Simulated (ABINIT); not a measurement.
# Run report: ZnAg, positron calculation (part 2 of 2)

The same run, continued: ZnAg (2 atoms in the cell); Kohn-Sham DFT of a periodic cell, LDA, JTH PAW LDA v2.0, no spin polarisation (ABINIT 10.8.3); cutoff 435.38 eV, 6×6×6 k-mesh, methfessel-paxton of 0.1 eV. The structure derives from an entry of the Crystallography Open Database.

Geometry of the input (Å; fractional positions):
```
3.1560  0.0000  0.0000
0.0000  3.1560  0.0000
0.0000  0.0000  3.1560
Ag 0.0000  0.0000  0.0000
Zn 0.5000  0.5000  0.5000
```

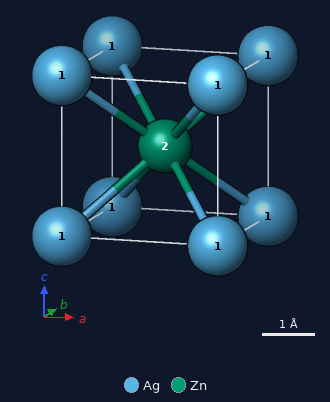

The input geometry (ball-and-stick view of the cell of the calculation, seen slightly off an axis; atoms are numbered from 1 in the order of the input).

Log, continued
```
 ------------------------------------------------
 Atom  Sphere_radius  Integrated_density
    1        2.51516          9.87238572
    2        2.30770         10.74931338

================================================================================

 ----iterations are completed or convergence reached----

 Mean square residual over all n,k,spin=   46.705E-10; max=  14.905E-07
 reduced coordinates (array xred) for    2 atoms
       0.000000000000      0.000000000000      0.000000000000
       0.500000000000      0.500000000000      0.500000000000
 rms dE/dt=  0.0000E+00; max dE/dt=  0.0000E+00; dE/dt below (all hartree)
    1       0.000000000000      0.000000000000      0.000000000000
    2       0.000000000000      0.000000000000      0.000000000000

 cartesian coordinates (angstrom) at end:
    1      0.00000000000000     0.00000000000000     0.00000000000000
    2      1.57800000000000     1.57800000000000     1.57800000000000

 cartesian forces (hartree/bohr) at end:
    1     -0.00000000000000    -0.00000000000000    -0.00000000000000
    2     -0.00000000000000    -0.00000000000000    -0.00000000000000
 frms,max,avg= 0.0000000E+00 0.0000000E+00   0.000E+00  0.000E+00  0.000E+00 h/b

 cartesian forces (eV/Angstrom) at end:
    1     -0.00000000000000    -0.00000000000000    -0.00000000000000
    2     -0.00000000000000    -0.00000000000000    -0.00000000000000
 frms,max,avg= 0.0000000E+00 0.0000000E+00   0.000E+00  0.000E+00  0.000E+00 e/A
 length scales=  1.889726125908  1.889726125908  1.889726125908 bohr
              =  1.000000000000  1.000000000000  1.000000000000 angstroms
 Fermi (or HOMO) energy (hartree) =   0.26761   Average Vxc (hartree)=  -0.43840
 Eigenvalues (hartree) for nkpt=  20  k points:
 kpt#   1, nband= 16, wtk=  0.00463, kpt=  0.0000  0.0000  0.0000 (reduced coord)
  -0.08274   -0.02495   -0.02495   -0.00355   -0.00355   -0.00355    0.06602    0.06602
   0.10806    0.10806    0.10806    0.46093    0.46093    0.46093    0.63557    0.67728
      occupation numbers for kpt#   1
   2.00000    2.00000    2.00000    2.00000    2.00000    2.00000    2.00000    2.00000
   2.00000    2.00000    2.00000    0.00000    0.00000    0.00000    0.00000    0.00000
 prteigrs : prtvol=0 or 1, do not print more k-points.

--- !EnergyTerms
iteration_state     : {dtset: 1, }
comment             : Components of total free energy in Hartree
kinetic             :  1.66275544361315E+01
hartree             :  1.97247000393593E+01
xc                  : -1.39363415025452E+01
Ewald energy        : -8.07846128283647E+01
psp_core            :  5.10936579959433E+00
local_psp           : -7.09929992939426E+01
PAW spherical_terms :  2.13883719437434E+01
internal            : -1.02863961406024E+02
'-kT*entropy'       :  2.02486601302301E-05
total_energy        : -1.02863941157364E+02
total_energy_eV     : -2.79907043361689E+03
...

--- !EnergyTermsDC
iteration_state     : {dtset: 1, }
comment             : '"Double-counting" decomposition of free energy'
band_energy         :  1.10261359937146E+00
Ewald energy        : -8.07846128283647E+01
psp_core            :  5.10936579959433E+00
xc_dc               : -2.75093861052190E+01
PAW spherical_terms : -7.81938258514224E-01
internal            : -1.02863957793132E+02
'-kT*entropy'       :  2.02486601302301E-05
total_energy_dc     : -1.02863937544472E+02
total_energy_dc_eV  : -2.79907033530509E+03
...

--- !EnergyTermsWithPAWCore
iteration_state     : {dtset: 1, }
comment             : 'Components of total free energy, including PAW core contributions'
Total energy        : -7.10466070474664E+03
Total energy DC     : -7.10466070113374E+03
Total energy (eV)   : -1.93327666583504E+05
Total energy DC (eV): -1.93327666485192E+05
...

 Cartesian components of stress tensor (hartree/bohr^3)
  sigma(1 1)=  2.76213343E-04  sigma(3 2)=  0.00000000E+00
  sigma(2 2)=  2.76213343E-04  sigma(3 1)=  0.00000000E+00
  sigma(3 3)=  2.76213343E-04  sigma(2 1)=  0.00000000E+00

-Cartesian components of stress tensor (GPa)         [Pressure= -8.1265E+00 GPa]
- sigma(1 1)=  8.12647710E+00  sigma(3 2)=  0.00000000E+00
- sigma(2 2)=  8.12647710E+00  sigma(3 1)=  0.00000000E+00
- sigma(3 3)=  8.12647710E+00  sigma(2 1)=  0.00000000E+00

================================================================================
== DATASET  2 ==================================================================

--- !DatasetInfo
iteration_state: {dtset: 2, }
dimensions: {natom: 2, nkpt: 1, mband: 1, nsppol: 1, nspinor: 1, nspden: 1, mpw: 310, }
cutoff_energies: {ecut:  16.0, pawecutdg:  32.0, }
electrons: {nelect:   1.00000000E+00, charge:   0.00000000E+00, occopt:   2.00000000E+00, tsmear:   1.00000000E-02, }
meta: {optdriver: 0, ionmov: 0, optcell: 0, iscf: 17, paral_kgb: 0, }
...

 mkfilename : getden/=0, take file _DEN from output of DATASET   1.

 Exchange-correlation functional for the present dataset will be:
  LDA: Perdew-Wang 92 LSD fit to Ceperley-Alder data - ixc=7
  J.P.Perdew and Y.Wang, PRB 45, 13244 (1992)

 Real(R)+Recip(G) space primitive vectors, cartesian coordinates (Bohr,Bohr^-1):
 R(1)=  5.9639757  0.0000000  0.0000000  G(1)=  0.1676734  0.0000000  0.0000000
 R(2)=  0.0000000  5.9639757  0.0000000  G(2)=  0.0000000  0.1676734  0.0000000
 R(3)=  0.0000000  0.0000000  5.9639757  G(3)=  0.0000000  0.0000000  0.1676734
 Unit cell volume ucvol=  2.1213268E+02 bohr^3
 Angles (23,13,12)=  9.00000000E+01  9.00000000E+01  9.00000000E+01 degrees

 Coarse grid specifications (used for wave-functions):

 getcut: wavevector=  0.0000  0.0000  0.0000  ngfft=  24  24  24
         ecut(hartree)=     16.000   => boxcut(ratio)=   2.23486

 getcut : COMMENT -
  Note that boxcut > 2.2 ; recall that boxcut=Gcut(box)/Gcut(sphere) = 2
  is sufficient for exact treatment of convolution.
  Such a large boxcut is a waste : you could raise ecut
  e.g. ecut=   19.978391 Hartrees makes boxcut=2

 Fine grid specifications (used for densities):

 getcut: wavevector=  0.0000  0.0000  0.0000  ngfft=  32  32  32
         ecut(hartree)=     32.000   => boxcut(ratio)=   2.10705

--- Pseudopotential description ------------------------------------------------
- pspini: atom type   1  psp file is ./Ag.LDA_PW-JTH.xml
 Pseudopotential format is: paw10
 basis_size (lnmax)=  6 (lmn_size= 18), orbitals=   0   0   1   1   2   2
 Spheres core radius: rc_sph= 2.51516130
 Shapefunction is BESSEL type: shapef(r,l)=aa(1,l)*jl(q(1,l)*r)+aa(2,l)*jl(q(2,l)*r)
 Radius for shape functions =  2.20290272
 Compensation charge density is not taken into account in XC energy/potential

- pspini: atom type   2  psp file is ./Zn.LDA_PW-JTH.xml
 Pseudopotential format is: paw10
 basis_size (lnmax)=  6 (lmn_size= 18), orbitals=   0   0   1   1   2   2
 Spheres core radius: rc_sph= 2.30769763
 Shapefunction is SIN type: shapef(r)=[sin(pi*r/rshp)/(pi*r/rshp)]**2
 Radius for shape functions =  1.80965103
 Compensation charge density is not taken into account in XC energy/potential

--------------------------------------------------------------------------------

================================================================================

--- !BeginCycle
iteration_state: {dtset: 2, }
solver: {iscf: 17, nstep: 80, nline: 10, wfoptalg: 10, }
tolerances: {toldfe: 1.00E-07, }
...

     iter   Etot(hartree)      deltaE(h)  residm     nres2
 ETOT  1  -102.81876563746    -1.028E+02 5.989E+00 3.872E-01
 ETOT  2  -103.13566157837    -3.169E-01 1.423E+01 9.318E-02
 ETOT  3  -103.15018690518    -1.453E-02 1.140E-05 2.487E-02
 ETOT  4  -103.15018804096    -1.136E-06 4.818E-10 4.679E-04
 ETOT  5  -103.15018779765     2.433E-07 1.460E-13 9.391E-05
 ETOT  6  -103.15018779765     0.000E+00 5.264E-19 6.227E-06
 ETOT  7  -103.15018779770    -4.420E-11 2.191E-22 3.509E-08

 At SCF step    7, etot is converged :
  for the second time, diff in etot=  4.420E-11 < toldfe=  1.000E-07

--- !ResultsGS
iteration_state: {dtset: 2, }
comment   : Summary of ground state results
lattice_vectors:
- [  5.9639757,   0.0000000,   0.0000000, ]
- [  0.0000000,   5.9639757,   0.0000000, ]
- [  0.0000000,   0.0000000,   5.9639757, ]
lattice_lengths: [   5.96398,    5.96398,    5.96398, ]
lattice_angles: [ 90.000,  90.000,  90.000, ] # degrees, (23, 13, 12)
lattice_volume:   2.1213268E+02
convergence: {deltae: -4.420E-11, res2:  3.509E-08, residm:  2.191E-22, diffor:  0.000E+00, }
etotal    :  -1.03150188E+02
entropy   :   0.00000000E+00
fermie    :  -2.86250253E-01
cartesian_stress_tensor: null
pressure_GPa: null
xred      :
- [  0.0000E+00,   0.0000E+00,   0.0000E+00, Ag]
- [  5.0000E-01,   5.0000E-01,   5.0000E-01, Zn]
cartesian_forces: null
force_length_stats: {min: null, max: null, mean: null, }
...

 Integrated electronic density in atomic spheres:
 ------------------------------------------------
 Atom  Sphere_radius  Integrated_density
    1        2.51516          0.14040903
    2        2.30770          0.16029560

--------------------------------------------------------------------------------
 Results for electron-positron annihilation:

2 computations of positron lifetime have been performed (with different enhancement factors).

########## Lifetime computation 1

 # Zero-positron density limit of Arponen and Pajanne provided by Boronski & Nieminen
   Ref.: Boronski and R.M. Nieminen, Phys. Rev. B 34, 3820 (1986)
 # Enhancement factor of Boronski & Nieminen
   Ref.: Boronski and R.M. Nieminen, Phys. Rev. B 34, 3820 (1986)

 Positron lifetime                         (ps)   =  1.43191493E+02
 Positron lifetime with IPM for core elec. (ps)   =  1.47841792E+02
 Annihilation rate                         (ns-1) =  6.98365510E+00
 Annihilation rate with IPM for core elec. (ns-1) =  6.76398727E+00

 Annihilation rate core/valence decomposition:
   Core    contribution to ann.rate          (ns-1) =  1.30696444E+00
   Valence contribution to ann.rate          (ns-1) =  5.67669066E+00
   Core    contribution to ann.rate with IPM (ns-1) =  1.02284179E+00
   Valence contribution to ann.rate with IPM (ns-1) =  5.74114548E+00

 Annihilation rate PAW decomposition:
   Plane-wave contribution to ann.rate          (ns-1) =  6.12549655E+00
   Plane-wave valence contribution to ann.rate  (ns-1) =  5.55330554E+00
   On-site core contribution to ann.rate        (ns-1) =  7.34773426E-01
   On-site valence contribution to ann.rate     (ns-1) =  1.23385124E-01
   Plane-wave contribution to ann.rate with IPM (ns-1) =  5.90848856E+00
   Plane-wave core contrb. to ann.rate with IPM (ns-1) =  3.06833697E-01

########## Lifetime computation 2

 # Zero-positron density limit of Arponen and Pajanne provided by Boronski & Nieminen
   Ref.: Boronski and R.M. Nieminen, Phys. Rev. B 34, 3820 (1986)
 # Enhancement factor of Boronski & Nieminen IN THE RPA LIMIT
   Ref.: Boronski and R.M. Nieminen, Phys. Rev. B 34, 3820 (1986)

 Positron lifetime                         (ps)   =  1.32299394E+02
 Positron lifetime with IPM for core elec. (ps)   =  1.36226624E+02
 Annihilation rate                         (ns-1) =  7.55861362E+00
 Annihilation rate with IPM for core elec. (ns-1) =  7.34070898E+00

 Annihilation rate core/valence decomposition:
   Core    contribution to ann.rate          (ns-1) =  1.31199634E+00
   Valence contribution to ann.rate          (ns-1) =  6.24661728E+00
   Core    contribution to ann.rate with IPM (ns-1) =  1.02284179E+00
   Valence contribution to ann.rate with IPM (ns-1) =  6.31786719E+00

 Annihilation rate PAW decomposition:
   Plane-wave contribution to ann.rate          (ns-1) =  6.70192909E+00
   Plane-wave valence contribution to ann.rate  (ns-1) =  6.12466519E+00
   On-site core contribution to ann.rate        (ns-1) =  7.34732444E-01
   On-site valence contribution to ann.rate     (ns-1) =  1.21952088E-01
   Plane-wave contribution to ann.rate with IPM (ns-1) =  6.48675173E+00
   Plane-wave core contrb. to ann.rate with IPM (ns-1) =  3.06833697E-01

      (*) IPM=Independent particle Model

================================================================================

 ----iterations are completed or convergence reached----

 Mean square residual over all n,k,spin=   21.909E-23; max=  21.909E-23
 reduced coordinates (array xred) for    2 atoms
       0.000000000000      0.000000000000      0.000000000000
       0.500000000000      0.500000000000      0.500000000000
 rms dE/dt=  0.0000E+00; max dE/dt=  0.0000E+00; dE/dt below (all hartree)
    1       0.000000000000      0.000000000000      0.000000000000
    2       0.000000000000      0.000000000000      0.000000000000

 cartesian coordinates (angstrom) at end:
    1      0.00000000000000     0.00000000000000     0.00000000000000
    2      1.57800000000000     1.57800000000000     1.57800000000000
 length scales=  1.889726125908  1.889726125908  1.889726125908 bohr
              =  1.000000000000  1.000000000000  1.000000000000 angstroms
 Fermi (or HOMO) energy (hartree) =  -0.28625   Average Vxc (hartree)=  -0.35057
 Eigenvalues (hartree) for nkpt=   1  k points:
 kpt#   1, nband=  1, wtk=  1.00000, kpt=  0.0000  0.0000  0.0000 (reduced coord)
  -0.28625

--- !EnergyTerms
iteration_state     : {dtset: 2, }
comment             : Components of total free energy in Hartree
kinetic             :  2.11232105323728E-01
local_psp           : -7.50311633516842E-01
PAW spherical_terms :  1.14248812044703E-01
positronic          : -4.24830716148409E-01
electronic          : -1.02863937544472E+02
electron_positron_interaction:  1.38680626363583E-01
total_energy        : -1.03150087634257E+02
total_energy_eV     : -2.80685687592255E+03
...

--- !EnergyTermsDC
iteration_state     : {dtset: 2, }
comment             : '"Double-counting" decomposition of free energy'
band_energy         : -2.86250253193381E-01
PAW spherical_terms :  0.00000000000000E+00
electron_positron_dc: -1.38680626393525E-01
positronic          : -4.24930879586912E-01
electronic          : -1.02863937544472E+02
electron_positron_interaction:  1.38680626363583E-01
total_energy_dc     : -1.03150187797695E+02
total_energy_dc_eV  : -2.80685960150856E+03
...

== END DATASET(S) ==============================================================
================================================================================

 -outvars: echo values of variables after computation  --------
            acell      1.8897261259E+00  1.8897261259E+00  1.8897261259E+00 Bohr
           etotal1    -1.0286393754E+02
           etotal2    -1.0315018780E+02
            fcart1    -0.0000000000E+00 -0.0000000000E+00 -0.0000000000E+00
                      -0.0000000000E+00 -0.0000000000E+00 -0.0000000000E+00
            fcart2     9.9999999999E+99  9.9999999999E+99  9.9999999999E+99
                       9.9999999999E+99  9.9999999999E+99  9.9999999999E+99
            rprim      3.1560000000E+00  0.0000000000E+00  0.0000000000E+00
                       0.0000000000E+00  3.1560000000E+00  0.0000000000E+00
                       0.0000000000E+00  0.0000000000E+00  3.1560000000E+00
           strten1     2.7621334255E-04  2.7621334255E-04  2.7621334255E-04
                       0.0000000000E+00  0.0000000000E+00  0.0000000000E+00
           strten2     9.9999999999E+99  9.9999999999E+99  9.9999999999E+99
                       9.9999999999E+99  9.9999999999E+99  9.9999999999E+99
           xangst      0.0000000000E+00  0.0000000000E+00  0.0000000000E+00
                       1.5780000000E+00  1.5780000000E+00  1.5780000000E+00
             xred      0.0000000000E+00  0.0000000000E+00  0.0000000000E+00
                       5.0000000000E-01  5.0000000000E-01  5.0000000000E-01
 Calculation completed.
```

The ABINIT run behind this (2 atoms in its input) took 20 s of wall time on one thread of Arm Neoverse V1. The command was `abinit run.abi > log 2>&1`. The host was shared, so the time is rough.
